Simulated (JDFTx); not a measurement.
## Energy of LiCl along an even scaling of the cell

System: LiCl (Fm-3m, 2 atoms in the cell).
Method: Kohn-Sham DFT of a periodic cell, LDA, PseudoDojo-SR-LDA-0.4.1-standard, no spin polarisation (JDFTx 1.7.0 (patched build)).

The 7 runs differ only in the geometry, by an even scaling of the cell at fixed fractional positions. The structure derives from an entry of the Crystallography Open Database.

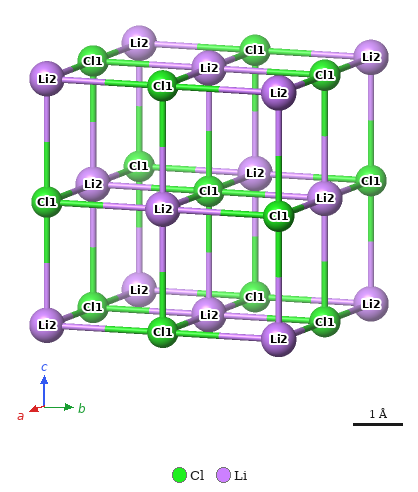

Figure 1. The structure of run 4 (ball-and-stick view of the cell 4 times as large as that of the calculation, set on its symmetry axes, seen slightly off an axis; atoms are numbered from 1 in the order of the input).

**Input of run 4**
```
lattice \
    0.0000000000     4.8467128727     4.8467128727 \
    4.8467128727     0.0000000000     4.8467128727 \
    4.8467128727     4.8467128727     0.0000000000
coords-type Cartesian
ion Cl     4.8467128727     4.8467128727     4.8467128727 1
ion Li     0.0000000000     0.0000000000     0.0000000000 1

ion-species pseudo/Cl.upf
ion-species pseudo/Li.upf
elec-cutoff 37 296
elec-ex-corr lda-PW
kpoint-folding 9 9 9
elec-smearing Fermi 0.0018374661
elec-n-bands 10
electronic-SCF nIterations 100 energyDiffThreshold 1e-09
electronic-minimize nIterations 30 energyDiffThreshold 1e-7
forces-output-coords Cartesian

dump-name run.$VAR
dump End Ecomponents EigStats BandEigs Kpoints Forces Stress ElecDensity Dtot KEdensity
```

Command:
```bash
jdftx -c 1 -i LiCl.in -o LiCl.out
```

Lattice vectors (Å) and fractional positions of run 4:
```
   0.000000    2.564770    2.564770
   2.564770    0.000000    2.564770
   2.564770    2.564770    0.000000
Cl  0.500000  0.500000  0.500000
Li  0.000000  0.000000  0.000000
```

Run 2 differs from it as follows:
```diff
-    0.0000000000     4.8467128727     4.8467128727 \
-    4.8467128727     0.0000000000     4.8467128727 \
-    4.8467128727     4.8467128727     0.0000000000
+    0.0000000000     4.7812087230     4.7812087230 \
+    4.7812087230     0.0000000000     4.7812087230 \
+    4.7812087230     4.7812087230     0.0000000000
-ion Cl     4.8467128727     4.8467128727     4.8467128727 1
+ion Cl     4.7812087230     4.7812087230     4.7812087230 1
```

**Results, with one run withheld**

```csv
run,volume per atom (Å³),"free energy per atom, from the lowest run given (meV)",pressure (GPa),gap on the mesh (eV)
1,15.859,0.00,−1.39,6.36
2,16.196,?,?,?
3,16.534,8.66,−2.70,6.11
4,16.871,14.91,−3.25,5.99
5,17.209,22.26,−3.74,5.88
6,17.546,30.57,−4.17,5.77
7,17.883,39.75,−4.56,5.67
```

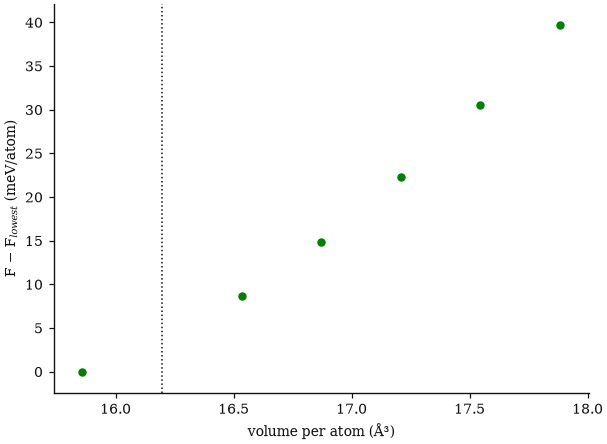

Figure 2. Free energy per atom of the runs given; the dotted line marks run 2.

Fit the runs given and predict run 2.

A cubic polynomial in V^(−2/3) (the Birch–Murnaghan form), fitted to the 6 runs given, misses them by at most 0.01 meV per atom. With x = V^(−2/3) − 0.15148 Å⁻², it reads F = 16.774 − 3537.3 x + 1.6063e+05 x² + 1.2171e+05 x³ (meV per atom). At run 2 it gives 3.64 meV per atom, and the run itself gives 3.64. The slope of the fit gives a pressure −dF/dV of −2.07 GPa there, and the run prints −2.08 GPa. The fit has no minimum inside this range. The gap on the mesh goes, without turning, from 6.36 eV in run 1 to 5.67 eV in run 7; run 2 has 6.23 eV. These are gaps of this functional on this mesh, which can miss the band edges; they aren't the measured gap.

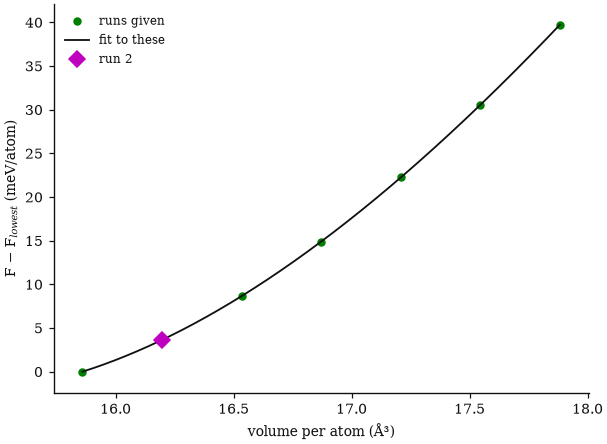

Figure 3. The fit and the withheld run.

**Some lines of the output (run 2)**
```
[...]
unit cell volume = 218.596
     Etot =      -22.3410391162262911
        F =      -22.3410391162262911
	HOMO-LUMO gap: +0.228980
	Optical gap  : +0.228980 at state 0 ( [ +0.000000 +0.000000 +0.000000 ] spin 0 )
```

Timing: 7 timed runs behind this (LDA equation of state; inputs of 2 atoms) took 34 to 39 s of wall time each (median 37 s), on one thread of Arm Neoverse V2. The hosts were shared with other jobs, which can slow a run.
